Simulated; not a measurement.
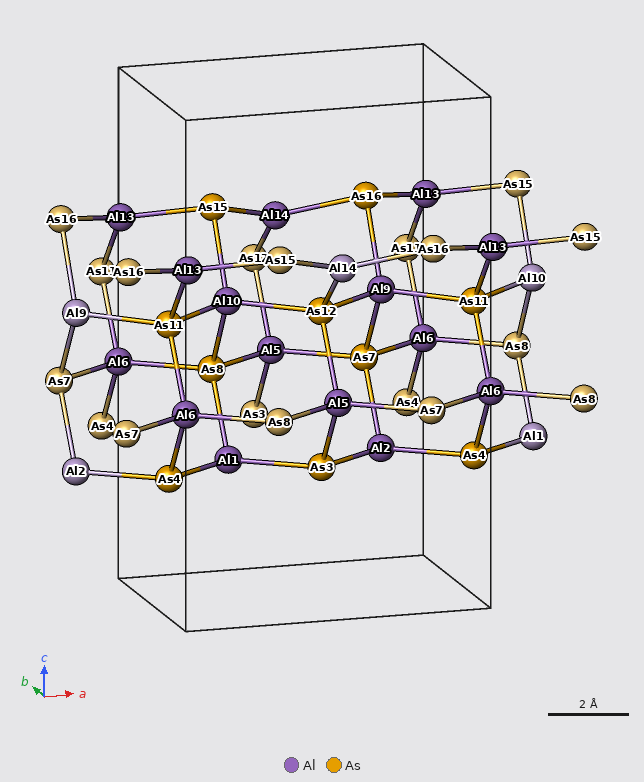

The input geometry (ball-and-stick view of the cell of the calculation, with the vacuum cut short, seen slightly off an axis; neighbours outside the cell are drawn fainter; atoms are numbered from 1 in the order of the input). An atom can appear more than once, as a periodic image. Near neighbours in the periodic cell (some may lie outside the picture): Al has 3 As at 2.41 to 2.45 Å; As has 3 Al at 2.41 to 2.47 Å; Al has 4 As at 2.44 to 2.52 Å; As has 4 Al at 2.41 to 2.52 Å.

**Run report: AlAs, single-point calculation**

System: AlAs (slab, 16 atoms in the cell).
Method: DFT PBE+D3(BJ), scalar-relativistic, plane waves, PAW, no spin polarisation.

The structure derives from an entry of the Crystallography Open Database. It belongs to a series of runs on one base structure; here: the slab at its places in the relaxed adsorbed structure. Figures and captions count atoms from 1; the log counts them from 0 in places.

The program's output
```
Engine: dft, x86_64-unknown-linux-gnu
Pseudopotentials: kind: paw
Pseudopotential: Al, paw, valence charge 3, recommended cutoff 420 eV (normal), Al.paw
Pseudopotential: As, paw, valence charge 15, recommended cutoff 420 eV (normal), As.paw
Functional definition: PBE
  parameter kappa = 0.804
  parameter beta = 0.06672455060314922
  exchange = pbe_x(kappa = kappa, mu = beta*pi^2/3)
  correlation = pbe_c(beta = beta)
Crystal: 16 atoms, lattice volume = 1089.292 Å³
Basis set: ecut = 420 eV, 21361 PW (Γ), exchange–correlation on 108×80×324 points (8 copies of the dense FFT grid, shifted against one another)
Bands: 88, of which v1, the nominal top of the filled ones, is band 72 counted from 1 (71 counted from 0)
Symmetry: 1 space group operations
Space group: P1 (ITA 1), of the structure as read, at distance tolerance 1.0e-4 Å
k-points: 4 of 6 (time reversal used)
Non-local potential: Al, projectors of the file, l = 0: 2, l = 1: 2, l = 2: 1
Non-local potential: As, projectors of the file, l = 0: 2, l = 1: 2, l = 2: 3, l = 3: 1
PAW form: soft (Blöchl's): semilocal exchange-correlation on the pseudo side does not see the compensation charge
PAW one-centre angular grid: Al, 110 points (default); XC on 64 Gauss nodes
PAW one-centre angular grid: As, 590 points (default); XC on 64 Gauss nodes
Initial density: superposition of atomic densities (neutral atoms: chi_scale 0, normalization atom), corrected by the library's trained network
Initial wavefunctions: pseudopotential atomic-orbital guess
Functional: x = pbe(κ = 0.804, μ = 0.2195149727645171), c = pbe(β = 0.06672455060314922)
SCF iter   1: F=—  HF=-43154.738707 eV  |F-HF|=—  |Δ(HF+E_count)|=         —  Δρ=1.31e-3  dr2=7.18e-2  ethr=1.77e-3  p=-0.010 e·Å  D=-1.60e-3 V/Å  ΔV_dip=0.04 eV  dr2_dipole=1.52e-2  V_vac-E_F(+/−)=4.55/4.51 eV  ⟨swp⟩=7.2  Hψ=1469  notcnv=0  defer=5
efield: sawtooth ramp at fractional position 0.9429 (placed from the atoms, in the widest stretch of the axis that holds none; the zero of the levels goes with the place), width 0.0400; the density the first Hamiltonian is built on has a dipole p = -0.010 e·Å; the dipole correction subtracts the counter field D = -1.60e-3 V/Å, which shifts the + side's vacuum level by +0.04 eV against the − side's; the planar-averaged density in the ramp window peaks in size at 2.8e-6 e/Å³
preconditioner: auto → Resta (q_TF=auto, 1.947 Å⁻¹)  ε∞=2.4  [insulator: Δε(μ)=1.000 eV  Ē_g=7.620 eV  σ=0.050 eV  W_gap=1.00  n_scr=140 (ndim 8)  ℏωp=9.0 eV  f_vac=0.600  D(μ)=0.00/eV (n_scr^D=0)  ε∞_Penn≈2.4  vacuum switching on, ρ_ref=4.2e-3 e/Å³]
SCF iter   2: F=—  HF=-43154.741467 eV  |F-HF|=—  |Δ(HF+E_count)|=   2.76e-3  Δρ=8.60e-4  dr2=7.00e-2  ethr=4.98e-5  p=-0.103 e·Å  D=-1.72e-2 V/Å  ΔV_dip=0.41 eV  dr2_dipole=2.79e-2  V_vac-E_F(+/−)=4.75/4.34 eV  ⟨swp⟩=3.0  Hψ=575  notcnv=0  defer=47
SCF iter   3: F=—  HF=-43154.736248 eV  |F-HF|=—  |Δ(HF+E_count)|=   5.22e-3  Δρ=5.13e-4  dr2=1.92e-2  ethr=4.86e-5  p=-0.030 e·Å  D=-4.93e-3 V/Å  ΔV_dip=0.12 eV  dr2_dipole=7.36e-3  V_vac-E_F(+/−)=4.54/4.42 eV  ⟨swp⟩=2.0  Hψ=388  notcnv=0  defer=47
SCF iter   4: F=—  HF=-43154.735661 eV  |F-HF|=—  |Δ(HF+E_count)|=   5.87e-4  Δρ=2.52e-4  dr2=2.11e-3  ethr=1.33e-5  p=-0.052 e·Å  D=-8.56e-3 V/Å  ΔV_dip=0.21 eV  dr2_dipole=2.84e-4  V_vac-E_F(+/−)=4.58/4.37 eV  ⟨swp⟩=2.0  Hψ=358  notcnv=0  defer=47
SCF iter   5: F=—  HF=-43154.735881 eV  |F-HF|=—  |Δ(HF+E_count)|=   2.20e-4  Δρ=9.16e-5  dr2=1.78e-4  ethr=1.47e-6  p=-0.057 e·Å  D=-9.51e-3 V/Å  ΔV_dip=0.23 eV  dr2_dipole=1.03e-5  V_vac-E_F(+/−)=4.58/4.36 eV  ⟨swp⟩=2.0  Hψ=391  notcnv=0  defer=47
SCF iter   6: F=—  HF=-43154.735967 eV  |F-HF|=—  |Δ(HF+E_count)|=   8.61e-5  Δρ=2.92e-5  dr2=2.37e-5  ethr=1.24e-7  p=-0.059 e·Å  D=-9.75e-3 V/Å  ΔV_dip=0.23 eV  dr2_dipole=1.06e-7  V_vac-E_F(+/−)=4.58/4.35 eV  ⟨swp⟩=2.0  Hψ=469  notcnv=0  defer=47
SCF iter   7: F=—  HF=-43154.736210 eV  |F-HF|=—  |Δ(HF+E_count)|=   2.43e-4  Δρ=1.12e-5  dr2=2.17e-6  ethr=1.64e-8  p=-0.059 e·Å  D=-9.78e-3 V/Å  ΔV_dip=0.23 eV  dr2_dipole=1.29e-8  V_vac-E_F(+/−)=4.58/4.35 eV  ⟨swp⟩=2.0  Hψ=441  notcnv=0  defer=47
SCF iter   8: F=—  HF=-43154.736213 eV  |F-HF|=—  |Δ(HF+E_count)|=   3.14e-6  Δρ=3.39e-6  dr2=1.73e-7  ethr=1.50e-9  p=-0.059 e·Å  D=-9.79e-3 V/Å  ΔV_dip=0.23 eV  dr2_dipole=1.15e-11  V_vac-E_F(+/−)=4.58/4.35 eV  ⟨swp⟩=2.0  Hψ=425  notcnv=0  defer=47
SCF iter   9: F=-43154.736214 eV  HF=-43154.736214 eV  |F-HF|=1.06e-9  |Δ(HF+E_count)|=   3.16e-7  Δρ=8.63e-7  dr2=1.56e-8  ethr=6.94e-11  p=-0.059 e·Å  D=-9.79e-3 V/Å  ΔV_dip=0.23 eV  dr2_dipole=8.71e-11  V_vac-E_F(+/−)=4.58/4.35 eV  ⟨swp⟩=17.2  Hψ=1804  notcnv=0
SCF 1 converged in 9 iterations: F = -43154.736214 eV  dr2 = 1.56e-8
  greatest PAW one-centre occupation: 0.999 electrons in one spin orbital (limit 2), on the As atom at site 14 (counted from 0), in its partial waves of l = 2
```

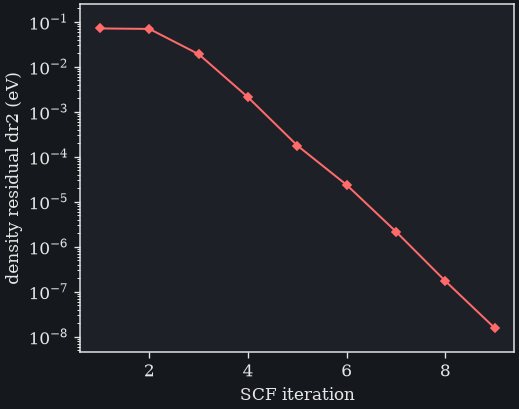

Convergence of the self-consistent field: density residual dr2 against the SCF iteration. The residual falls at every step.

```
SCF converged after 9 iterations
Free energy (F): -43154.736214 eV
Harris-Foulkes:  -43154.736214 eV  (|F-HF|=1.06e-9)
Internal energy: -43154.736214 eV  (E = F + TS)
E sigma→0 (E₀):  -43154.736214 eV
Fermi energy:    -0.667261 eV
Dipole field:    D = -0.009792 V/Å  (p = -0.058946 e·Å, saw-weighted, corrected)
Work function:   Φ+ = 4.5806 eV   Φ− = 4.3456 eV
Levels:          The Fermi level and band energies are counted from a zero that moves with the ramp; work functions are not
--- Per-component energies (eV) ---
  E_band       = -3190.037428
  E_kinetic    = 998.896081
  E_local      = -90898.392298  (includes V_loc(G=0)·N_el)
  E_nonlocal   = -5280.318374
  E_hartree    = 45510.527468
  E_xc         = -944.396513
  E_vxc        = -855.756950  (∫ρ·V_xc dr)
  E_paw        = -18421.665891  (= ΣΔE_a)
  E_vpaw       = 1824.587414  (= ΣTr[D̂ρ^β])
  E_aug_tail   = 0.000047  (compensation charges beyond the density's cutoff)
  E_efield     = 0.000289  (sawtooth field / dipole correction)
  E_vefield    = -0.103575  (∫n·V_field dr)
  E_ewald      = 25884.210859
  E_disp       = -3.597879  (pairwise vdW)
  E_smearing   = -0.000000  (= −TS)
  E_closure    = -0.000000  (closes the sum)
  Σ components = -43154.736214   (vs F -43154.736214, Δ=0.00e0)
--- Forces (eV/Å), atoms counted from 1 ---
  atom   1  Al     0.02384871    -1.03850974     1.34452059
  atom   2  Al    -0.02499041    -1.03620521     1.34253242
  atom   3  As    -0.00006188     0.32100204    -1.25664013
  atom   4  As    -0.00072314     0.32350600    -1.21446292
  atom   5  Al    -0.00430628     0.41699736     0.12498783
  atom   6  Al     0.00100015     0.20537125    -0.02202178
  atom   7  As    -0.01024864     0.34827534    -0.20582992
  atom   8  As     0.00489184     0.34730226    -0.19644813
  atom   9  Al    -0.00861719     0.12331895    -0.03230035
  atom  10  Al     0.00952179     0.11579021    -0.04369844
  atom  11  As     0.00376864     0.17452724     0.34268171
  atom  12  As    -0.00530735     0.12172212     0.02778681
  atom  13  Al    -0.00440875    -0.53814958    -0.61661496
  atom  14  Al     0.01215070    -0.02266264    -0.04470316
  atom  15  As    -0.08637617     0.07098372     0.21909991
  atom  16  As     0.08986124     0.06666715     0.23113617
  max |Σ_I F_I| component: 6.35e-5 eV/Å
--- Band table (eV) ---
  k-point 0: bands = ["-35.6864", "-35.6824", "-35.6816", "-35.6776", "-35.6775", "-35.6768", "-35.6674", "-35.6672", "-35.6666", "-35.6621", "-35.6580", "-35.6560", "-35.6557", "-35.6548", "-35.6506", "-35.6503", "-35.6497", "-35.6483", "-35.6362", "-35.6289", "-35.3237", "-35.3152", "-35.3133", "-35.3049", "-35.2957", "-35.2866", "-35.2802", "-35.2735", "-35.2713", "-35.2646", "-35.2106", "-35.2052", "-35.1841", "-35.1788", "-35.1482", "-35.1226", "-35.1176", "-35.1110", "-35.0921", "-35.0792", "-12.7219", "-11.8520", "-11.5552", "-11.4603", "-11.0784", "-10.8673", "-10.8054", "-10.6136", "-6.3510", "-6.2011", "-6.1341", "-5.8285", "-5.6769", "-5.5768", "-4.5954", "-4.0835", "-4.0109", "-3.6641", "-3.4205", "-3.3482", "-3.1282", "-3.0537", "-2.8864", "-2.7847", "-2.7628", "-2.3122", "-1.9674", "-1.8875", "-1.5450", "-1.3519", "-1.2491", "-1.2107", "-0.1746", "-0.1221", "0.0676", "0.7040", "1.0113", "1.4125", "1.5284", "1.7495", "1.8589", "2.0378", "2.1342", "2.5553", "2.7181", "2.9029", "3.2807", "3.3566"]
  k-point 1: bands = ["-35.6864", "-35.6824", "-35.6816", "-35.6777", "-35.6774", "-35.6768", "-35.6675", "-35.6672", "-35.6666", "-35.6621", "-35.6580", "-35.6560", "-35.6556", "-35.6548", "-35.6506", "-35.6503", "-35.6496", "-35.6483", "-35.6362", "-35.6289", "-35.3237", "-35.3152", "-35.3133", "-35.3049", "-35.2957", "-35.2866", "-35.2802", "-35.2735", "-35.2713", "-35.2646", "-35.2106", "-35.2052", "-35.1841", "-35.1788", "-35.1482", "-35.1226", "-35.1176", "-35.1110", "-35.0921", "-35.0792", "-12.4032", "-11.7821", "-11.5018", "-11.4151", "-11.4026", "-11.1250", "-10.7804", "-10.5793", "-6.4986", "-6.2921", "-6.1745", "-6.0474", "-5.9927", "-5.8480", "-4.9970", "-3.8742", "-3.7920", "-3.7870", "-3.4618", "-3.2241", "-2.9410", "-2.7412", "-2.7365", "-2.5855", "-2.5073", "-2.1466", "-1.8995", "-1.7975", "-1.7861", "-1.6327", "-1.2744", "-1.2065", "-0.0861", "0.0642", "0.4606", "0.9209", "1.3303", "1.7728", "1.8727", "1.9765", "2.1728", "2.3290", "2.4728", "2.5524", "2.8622", "3.3321", "3.5502", "3.5523"]
  k-point 2: bands = ["-35.6864", "-35.6824", "-35.6817", "-35.6776", "-35.6775", "-35.6768", "-35.6674", "-35.6672", "-35.6666", "-35.6621", "-35.6580", "-35.6559", "-35.6556", "-35.6549", "-35.6506", "-35.6503", "-35.6494", "-35.6486", "-35.6362", "-35.6289", "-35.3237", "-35.3152", "-35.3133", "-35.3049", "-35.2957", "-35.2866", "-35.2802", "-35.2735", "-35.2713", "-35.2646", "-35.2106", "-35.2052", "-35.1841", "-35.1788", "-35.1482", "-35.1226", "-35.1176", "-35.1110", "-35.0921", "-35.0792", "-12.3526", "-12.3295", "-11.5430", "-11.5392", "-10.9474", "-10.9167", "-10.7338", "-10.7141", "-6.2148", "-6.2026", "-5.8371", "-5.7538", "-4.9500", "-4.9367", "-4.3709", "-4.3248", "-3.9381", "-3.8631", "-3.7271", "-3.6981", "-3.5121", "-3.3929", "-3.2703", "-3.2599", "-2.6471", "-2.6003", "-2.4793", "-2.4592", "-1.8903", "-1.8757", "-1.3585", "-1.3120", "0.0849", "0.1378", "0.7833", "0.9810", "1.7963", "1.8477", "1.9531", "1.9881", "2.4875", "2.5995", "2.7769", "2.8170", "2.9807", "3.0445", "3.3557", "3.4732"]
  k-point 3: bands = ["-35.6864", "-35.6824", "-35.6817", "-35.6777", "-35.6774", "-35.6768", "-35.6675", "-35.6671", "-35.6666", "-35.6621", "-35.6580", "-35.6560", "-35.6556", "-35.6549", "-35.6506", "-35.6503", "-35.6494", "-35.6485", "-35.6362", "-35.6289", "-35.3237", "-35.3152", "-35.3133", "-35.3049", "-35.2957", "-35.2866", "-35.2802", "-35.2735", "-35.2713", "-35.2646", "-35.2106", "-35.2052", "-35.1841", "-35.1788", "-35.1482", "-35.1226", "-35.1176", "-35.1110", "-35.0921", "-35.0792", "-12.0821", "-12.0528", "-11.5540", "-11.5318", "-11.1401", "-11.1330", "-10.8777", "-10.8569", "-6.1261", "-6.0372", "-5.8886", "-5.8480", "-5.3758", "-5.2410", "-4.8906", "-4.8555", "-3.9720", "-3.9678", "-3.8231", "-3.7530", "-3.2511", "-3.2406", "-2.8379", "-2.7884", "-2.5636", "-2.5602", "-2.2174", "-2.2156", "-1.7459", "-1.7288", "-1.1990", "-1.1617", "0.0413", "0.0474", "0.7392", "1.1323", "1.9455", "1.9998", "2.4526", "2.5220", "2.8236", "2.8355", "3.2881", "3.3699", "3.4263", "3.4604", "3.8888", "3.9364"]
```

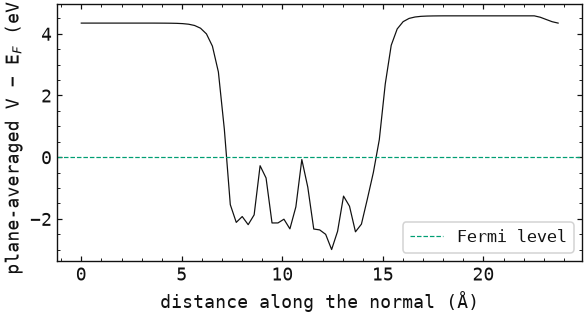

Plane average of the electrostatic potential energy of an electron across the cell, from the Fermi level. The vacuum level lies 4.58 eV above the Fermi level on the upper side and 4.35 eV on the lower.

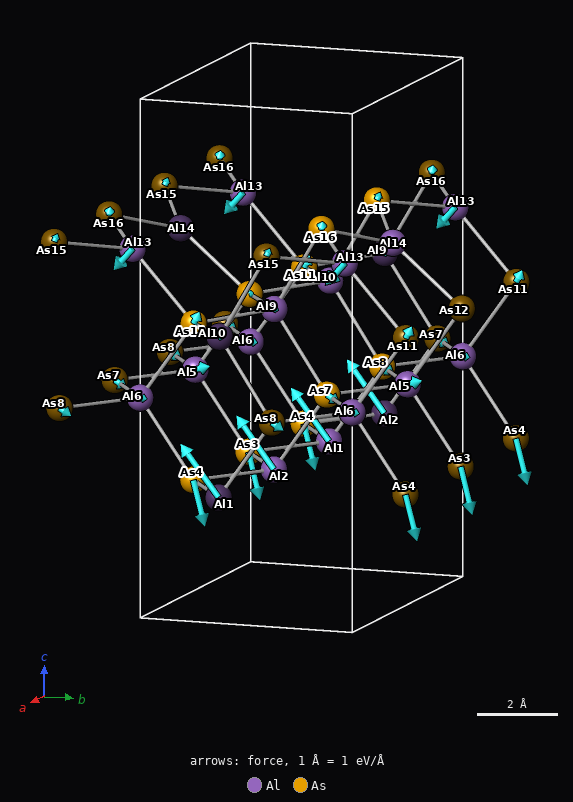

Forces on the atoms as teal arrows (ball-and-stick view of the cell of the calculation, with the vacuum cut short, seen slightly off an axis; neighbours outside the cell are drawn fainter; atoms are numbered from 1 in the order of the input); the smallest are left out. The largest act on Al1, Al2 (1.70 eV/Å); As3 (1.30 eV/Å); As4 (1.26 eV/Å); Al13 (0.82 eV/Å). The geometry is not a stationary point of this energy.

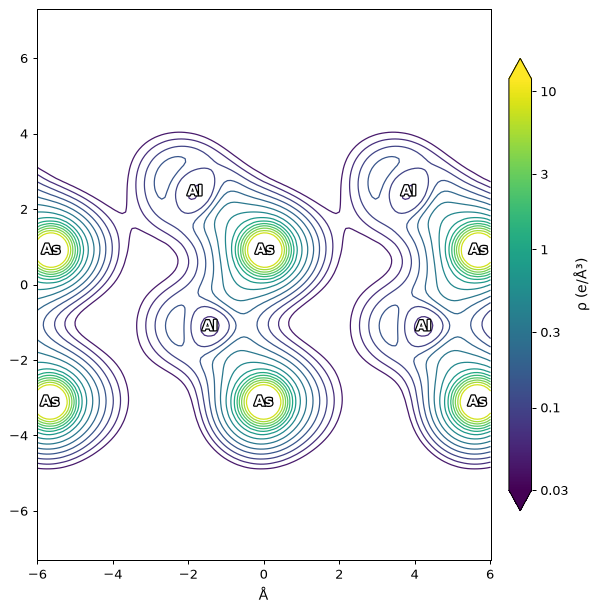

Valence electron density on the (100) plane of the calculation cell, a cut from vacuum to vacuum. Atoms in the plane: As and Al. Al–As (2.41 Å): ρ is about 0.5 e/Å³ halfway. Al–As (2.45 Å): ρ is about 0.45 e/Å³ halfway. The density dies away to nearly zero in the vacuum. The fields are those of the smooth PAW valence density.

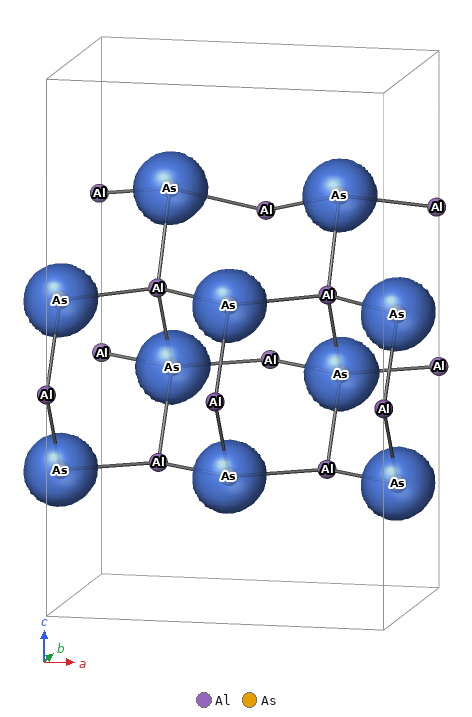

Isosurface of the valence charge density (pseudo) at 0.8 e/Å³ (blue), seen slightly off an axis. Sticks mark near contacts. At this value the density breaks into separate islands; it holds about 60 % of the electrons treated as valence. It is pinched off along the Al–As (2.41 Å), Al–As (2.45 Å) and Al–As (2.52 Å) contacts. On the grid the lowest density along these lines, outside the cores, is 0.38 e/Å³ (Al–As, 2.41 Å), 0.37 e/Å³ (Al–As, 2.45 Å) and 0.31 e/Å³ (Al–As, 2.52 Å).

This output came from the following input.

The input
```yaml
crystal:
  lattice:
    - [8.0103882425, 0.0, 0.0]
    - [0.0, 5.6641998462, 0.0]
    - [0.0, 0.0, 24.0077911819]
  atoms:
    - { symbol: Al, position: [0.25, 0.5, 0.3332251576] }
    - { symbol: Al, position: [0.75, 0.5, 0.3332251576] }
    - { symbol: As, position: [0.5, 0.25, 0.3332251576] }
    - { symbol: As, position: [0.0, 0.25, 0.3332251576] }
    - { symbol: Al, position: [0.5, 0.0, 0.4166396227] }
    - { symbol: Al, position: [0.0, 0.0, 0.4166396227] }
    - { symbol: As, position: [0.75, 0.75, 0.4166396227] }
    - { symbol: As, position: [0.25, 0.75, 0.4166396227] }
    - { symbol: Al, position: [0.7516873479, 0.5028006549, 0.5038141587] }
    - { symbol: Al, position: [0.2472579047, 0.5033613672, 0.5039690567] }
    - { symbol: As, position: [-0.0004226315, 0.2517185156, 0.4993209563] }
    - { symbol: As, position: [0.499398928, 0.2552093536, 0.5009202729] }
    - { symbol: Al, position: [-0.0007793154, -0.0363770396, 0.574192712] }
    - { symbol: Al, position: [0.4987542147, -0.0700181228, 0.5656254285] }
    - { symbol: As, position: [0.2477091313, 0.7234196769, 0.5925530965] }
    - { symbol: As, position: [0.7503703715, 0.7237699993, 0.5922093046] }
basis:
  ecutwfc: 420
kpoints:
  mp_grid: { grid: [2, 3, 1] }
hamiltonian:
  xc: pbe
  dispersion: d3bj
scf:
  occupations: { method: gaussian, width: 0.05 }
output:
  forces: true
  eigenvalues: true
  write_density: true
  volumetric_format: npy
efield:
  axis: 3
  dipole_correction: true
  ramp_width: 0.04
```

Launched with:
```bash
dft run input.yaml --threads 4 --pin off --max-ram 10240MiB --backend cpu --events-out ev --progress --plain --runs-dir out
```

Results in brief

```tsv
quantity	value
outcome	converged
electrons treated	144
free energy	−43154.7362 eV
vacuum level above the Fermi level, top face	4.58 eV
vacuum level above the Fermi level, bottom face	4.35 eV
Fermi energy	−0.667 eV
gap on the k-point mesh	0.99 eV
work function (upper face)	4.58 eV
largest force (length of the vector)	1.699 eV/Å
hardware	4 threads of Intel Xeon (Sapphire Rapids), 32 GiB of memory available, shared host
wall time	9 s (CPU time 29 s)
peak memory	1.8 GiB
```
